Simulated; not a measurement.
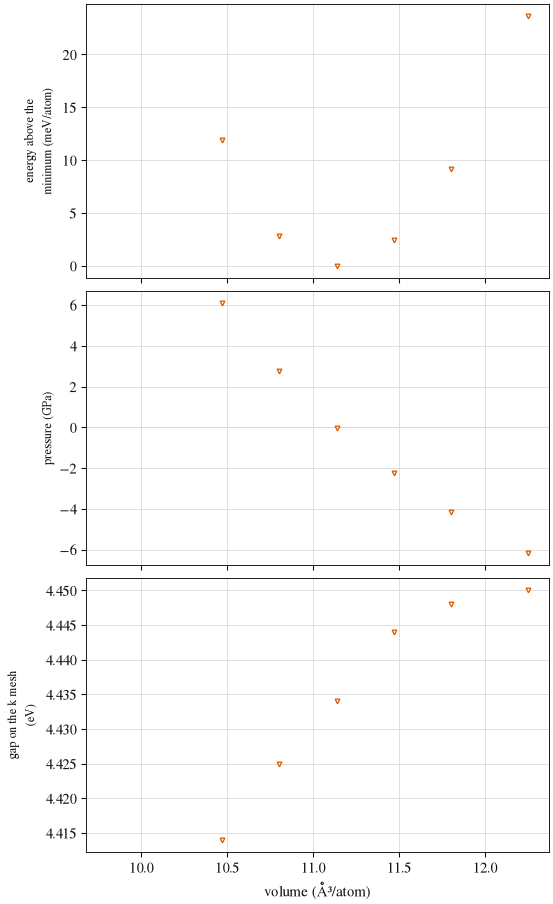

The plot gives the computed energy above the minimum, pressure and gap on the k mesh against volume for LiNbO₃, space group R-3 (No. 148).

Cell as given: a = 5.612 Å, b = 5.612 Å, c = 5.612 Å, α = 55.30°, β = 55.30°, γ = 55.30°; 10 atoms.

Computed with an electronic-structure code: third-order Birch-Murnaghan fit to density functional energies at scaled volumes of the given relaxed cell, shape and atoms relaxed at each volume (as far as symmetry leaves them free); energies count from the fitted minimum; plane waves with PAW datasets, Γ-centred k mesh. Level: r2SCAN, no spin polarisation.

wave cutoff 500 eV; k mesh 6×6×6; occupations Gaussian; smearing width 0.02 eV.

The points at volume 9.799 Å³/atom and 10.133 Å³/atom are left out of the plot. What values does the calculation give there?

| volume (Å³/atom) | energy above the minimum (meV/atom) | pressure (GPa) | gap on the k mesh (eV) |
| --- | --- | --- | --- |
| 9.799 | 54.5 | 14.85 | 4.359 |
| 10.133 | 28.6 | 10.06 | 4.390 |

Run times: 8 of the runs behind this (inputs of 10 atoms) took 48 to 96 s of wall time each (median 75 s), on 2 threads of AMD EPYC 7R43 (Zen 3) or Intel Xeon Platinum 8488C (Sapphire Rapids). The hosts were shared, and the program was a development build.
